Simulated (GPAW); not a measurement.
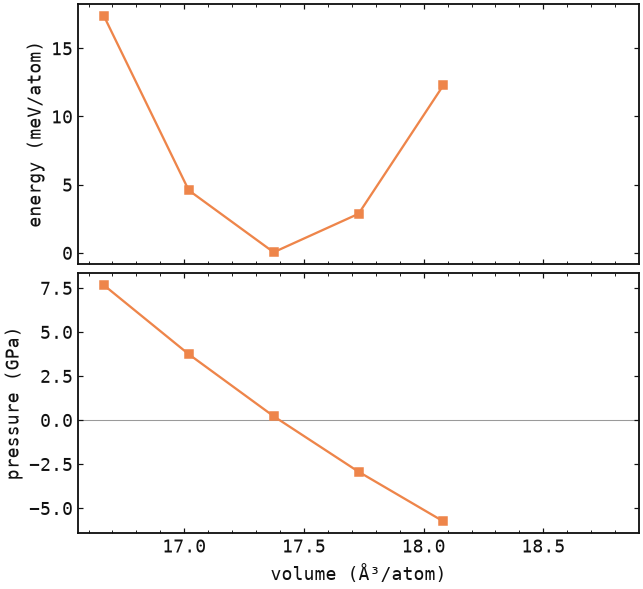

The picture above shows the energy and pressure against volume for MoS₂, space group R3m (No. 160).

Cell as given: a = 6.415 Å, b = 6.415 Å, c = 6.415 Å, α = 28.52°, β = 28.52°, γ = 28.52°; 3 atoms.

Calculation (GPAW 26.7.0): PAW DFT in plane waves, on a grid or in atomic orbitals, no spin polarisation; energies at scaled volumes of the given cell, shape and fractions fixed, counted from the fit's minimum, third-order Birch-Murnaghan fit. Level: LDA.

| setting | value |
| --- | --- |
| k mesh | 7×7×7 |
| occupations | Fermi–Dirac |
| smearing width | 0.05 eV |
| potentials | GPAW PAW data sets (gpaw data 1.2.1) |
| wave cutoff | 600 eV |
| program settings | basis pw |

The points at volume 18.44 Å³/atom and 18.79 Å³/atom are left out of the plot. What values does the calculation give there?

```tsv
volume (Å³/atom)	energy (meV/atom)	pressure (GPa)
18.44	27.65	-8.29
18.79	48.33	-10.56
```

Note: the atomic fractions, and in a volume scan the shape, are frozen while scaling, which makes layered, chain and framework solids too stiff.

The LDA equation of state behind this (3 atoms in its input) took 99 s of wall time on 4 MPI ranks of Intel Xeon 6975P-C (Granite Rapids). The host was shared, so the time is rough.
